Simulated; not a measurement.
**CoO2: single-point calculation (part 2 of 2)**

Continued. System: CoO2 (slab, 3 atoms in the cell). Method: DFT PBE+D3(BJ), scalar-relativistic, plane waves, PAW, spin-polarised; cutoff 420 eV, 36×36×1 k-mesh, Gaussian smearing of 0.05 eV, collinear spins. The structure derives from an entry of the Crystallography Open Database. It belongs to a series of runs on one base structure; here: clean surface.

**Output, continued**
```
--- Forces (eV/Å), atoms counted from 1 ---
  atom   1  O     -0.00000000     0.00000000    -0.00025116
  atom   2  Co     0.00000000    -0.00000000    -0.00000007
  atom   3  O     -0.00000000    -0.00000000     0.00025136
  max |Σ_I F_I| component: 1.28e-7 eV/Å
--- Band table (eV; the first three rows and the last of 254) ---
  k-point 0 ↑: bands = ["-99.6952", "-62.9911", "-62.9911", "-62.7922", "-24.0564", "-21.7339", "-9.7577", "-9.7577", "-9.7455", "-5.9313", "-5.6183", "-5.6183", "-5.5884", "-5.5884", "-3.7324", "-1.4386", "-1.4386", "2.5044", "2.9064"]
  k-point 1 ↑: bands = ["-99.6951", "-62.9917", "-62.9913", "-62.7921", "-24.0460", "-21.7349", "-9.7665", "-9.7510", "-9.7345", "-5.9328", "-5.7981", "-5.7928", "-5.4307", "-5.4182", "-3.7296", "-1.4654", "-1.4456", "2.5288", "2.9254"]
  k-point 2 ↑: bands = ["-99.6950", "-62.9936", "-62.9917", "-62.7919", "-24.0153", "-21.7376", "-9.7916", "-9.7313", "-9.7019", "-6.0991", "-5.9823", "-5.8390", "-5.2929", "-5.2420", "-3.7228", "-1.5433", "-1.4660", "2.6011", "2.9823"]
  k-point 126 ↓: bands = ["-100.5819", "-63.8704", "-63.8704", "-63.7531", "-22.2550", "-22.2550", "-10.2037", "-10.2037", "-9.5726", "-7.9180", "-7.9180", "-7.4071", "-6.2858", "-5.0813", "-5.0813", "-2.6221", "-2.6221", "9.5931", "9.8613"]
--- Löwdin populations: 3 sites ---
  site symbol       q [e]    m [muB]
     0      O      6.5599    -0.1372
     1     Co     15.7681    -0.7226
     2      O      6.5599    -0.1372
  spilling = 0.003869 (of n_electrons = 29.000000)
--- Band densities, each state counted as filled ---
  window                                       electrons  max residual (eV)  cut levels
  e_range: [-2, -1]                  0.834877 + 2.045525             7.1e-9           0
  e_range: [-1, -0.5]                0.867284 + 0.982253             7.0e-9           0
  e_range: [-0.5, -0.25]             0.634259 + 0.380401             7.0e-9           0
  e_range: [-0.25, 0]                0.497685 + 0.111111             7.1e-9           0
  e_range: [0, 0.25]                 0.563272 + 0.000000             3.5e-6           0
  e_range: [0.25, 0.5]               0.236111 + 0.000000             3.0e-6           0
  e_range: [0.5, 1]                  0.204475 + 0.000000             2.7e-6           0
  e_range: [1, 1.5]                  0.000000 + 0.069444             3.5e-6           0
```

**File band_densities.tsv**
```
# window	n_electrons_up	n_electrons_dn	max_residual_ev	n_cut_levels
# fermi_ev = -4.397782
# range_zeros_ev = -4.397782 -4.397782
# range_zeros_ev: from where a range's energies are measured, in spin up and in spin down where the run solves two channels
e_range_-2_-1	0.834877	2.045525	7.056e-9	0
e_range_-1_-0.5	0.867284	0.982253	7.046e-9	0
e_range_-0.5_-0.25	0.634259	0.380401	7.027e-9	0
e_range_-0.25_0	0.497685	0.111111	7.062e-9	0
e_range_0_0.25	0.563272	0.000000	3.519e-6	0
e_range_0.25_0.5	0.236111	0.000000	3.038e-6	0
e_range_0.5_1	0.204475	0.000000	2.655e-6	0
e_range_1_1.5	0.000000	0.069444	3.476e-6	0
```

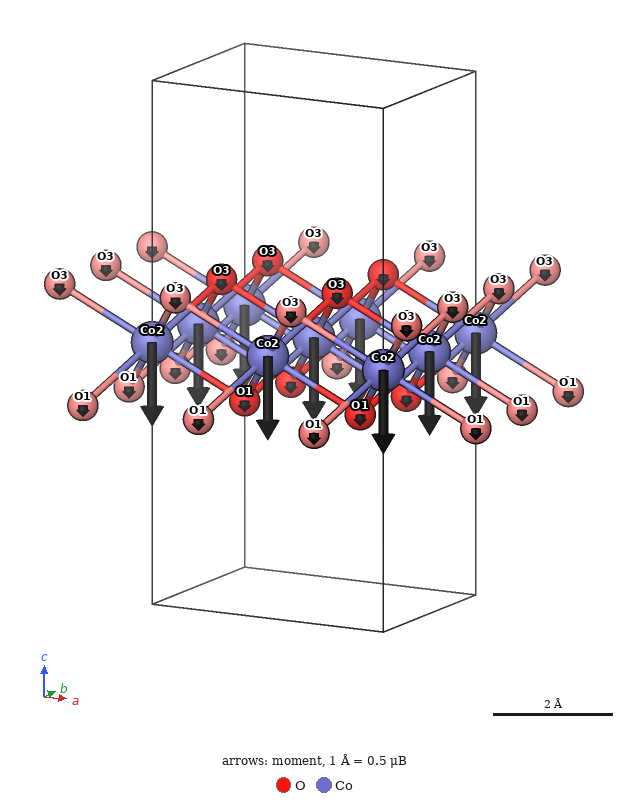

**Figure 1.** Magnetic moments of the sites as black arrows (ball-and-stick view of the 2 × 2 repeat of the cell, with the vacuum cut short, seen slightly off an axis; neighbours outside the cell are drawn fainter; atoms are numbered from 1 in the order of the input); small moments hardly show. The run is collinear, so the axis drawn is arbitrary. Site moments: Co2 (−0.72 μB); O1, O3 (−0.10 μB). They are counted near the atoms and needn't add up to the moment of the cell.

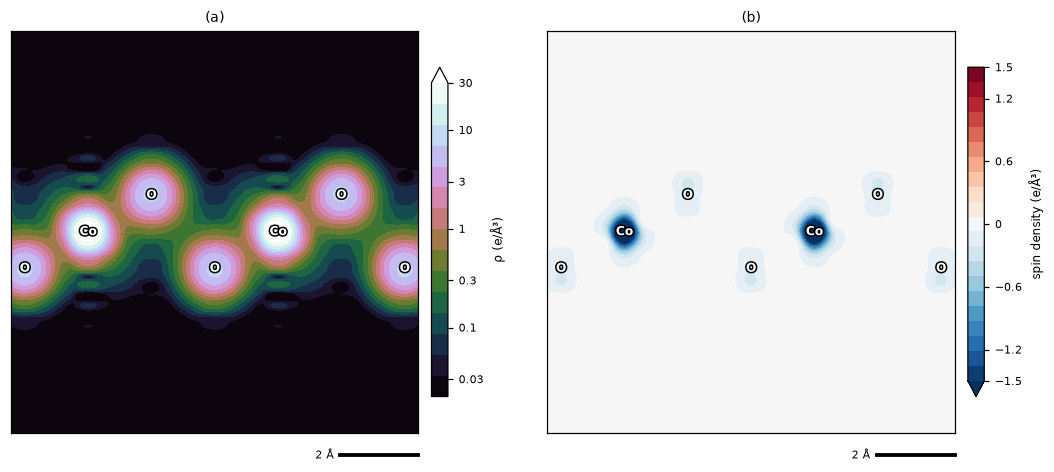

**Figure 2.** (a) valence pseudo-density; (b) magnetisation density (up minus down) on the (110) plane of the calculation cell, a cut from vacuum to vacuum. The section cuts through O and Co sites. Co–O (1.87 Å): the density is about 0.84 e/Å³ at the midpoint. The density dies away to nearly zero in the vacuum. The largest spin moments sit on Co: −0.7 μB in one cell of 3 atoms: a single local moment. The cell of the calculation (3 atoms) carries 1.0 μB net. The plotted fields are those of the smooth pseudo-waves, so they aren't physical inside the PAW spheres.

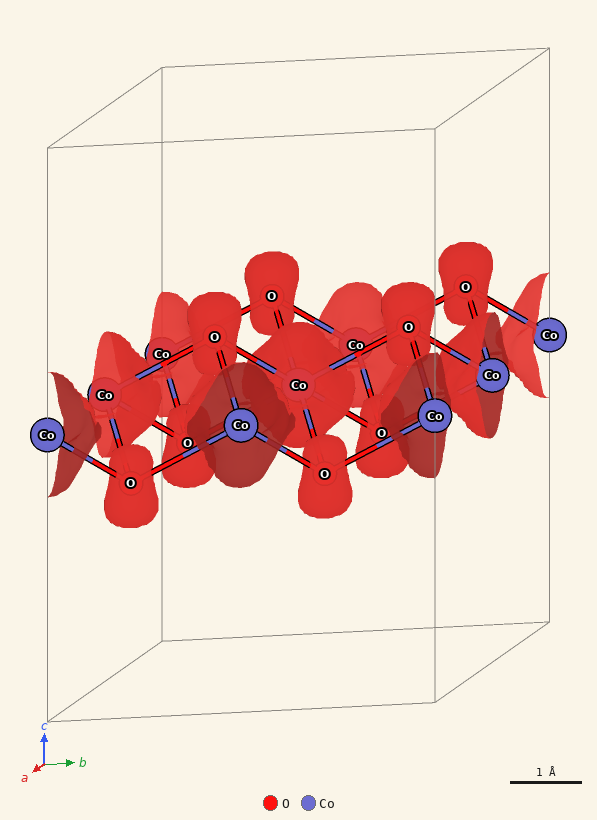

**Figure 3.** Isosurfaces of the spin density (up minus down) at +0.08 (blue) and −0.08 e/Å³ (red), seen slightly off an axis. Sticks mark near contacts. The largest spin moments sit on Co: −0.7 μB in one cell of 3 atoms: a single local moment. The cell of the calculation (3 atoms) carries 1.0 μB net. Only one sign reaches the isovalue.

This output came from the following input.

**Input**
```yaml
crystal:
  lattice:
    - [2.8057705491, -2.9e-09, 0.0]
    - [-1.4028852721, 2.4298685741, 0.0]
    - [0.0, 0.0, 21.8751386803]
  atoms:
    - { symbol: O, position: [0.6666666667, 0.3333333333, 0.457139959] }
    - { symbol: Co, position: [0.0, 0.0, 0.5], spin: -0.79 }
    - { symbol: O, position: [0.3333333333, 0.6666666667, 0.542860041] }
basis:
  ecutwfc: 420
  fft_grid_basis: typed
kpoints:
  mp_grid: { grid: [36, 36, 1] }
hamiltonian:
  xc: pbe
  dispersion: d3bj
scf:
  occupations: { method: gaussian, width: 0.05 }
output:
  forces: true
  eigenvalues: true
  populations: true
  band_densities:
    - { e_range: [-2.0, -1.0] }
    - { e_range: [-1.0, -0.5] }
    - { e_range: [-0.5, -0.25] }
    - { e_range: [-0.25, 0.0] }
    - { e_range: [0.0, 0.25] }
    - { e_range: [0.25, 0.5] }
    - { e_range: [0.5, 1.0] }
    - { e_range: [1.0, 1.5] }
  band_residual_tolerance: 1.0e-05
  write_potential: true
  elf: true
  write_density: true
  volumetric_format: npy
efield:
  axis: 3
  dipole_correction: true
  ramp_width: 0.04
magnetization:
  spin_polarized: true
checkpoint:
  read: start.run
  write: ck
  compress: false
  write_wavefunctions: false
  write_every: 100000
```

Run as:
```bash
dft run input.yaml --threads 1 --pin off --max-ram 2211MiB --backend cpu --events-out ev --progress --plain --runs-dir out
```

**Summary**

```tsv
quantity	value
outcome	converged
electrons treated	29
free energy	−6258.9842 eV
work function, top face	7.60 eV
work function, bottom face	7.60 eV
Fermi energy	−4.398 eV
gap on the k-point mesh	none (metallic)
net moment of the cell	−1.00 μB
integrated absolute moment	1.01 μB
work function (upper face)	7.60 eV
largest force (length of the vector)	under 0.001 eV/Å
hardware	1 thread of Arm Neoverse V1, 24 GiB of memory available, shared host
wall time	2.2 min
peak memory	0.79 GiB
```

**Notes**

Notes on the run: no lower state was ruled out; the exchange-correlation potential is rough where the density is thin.
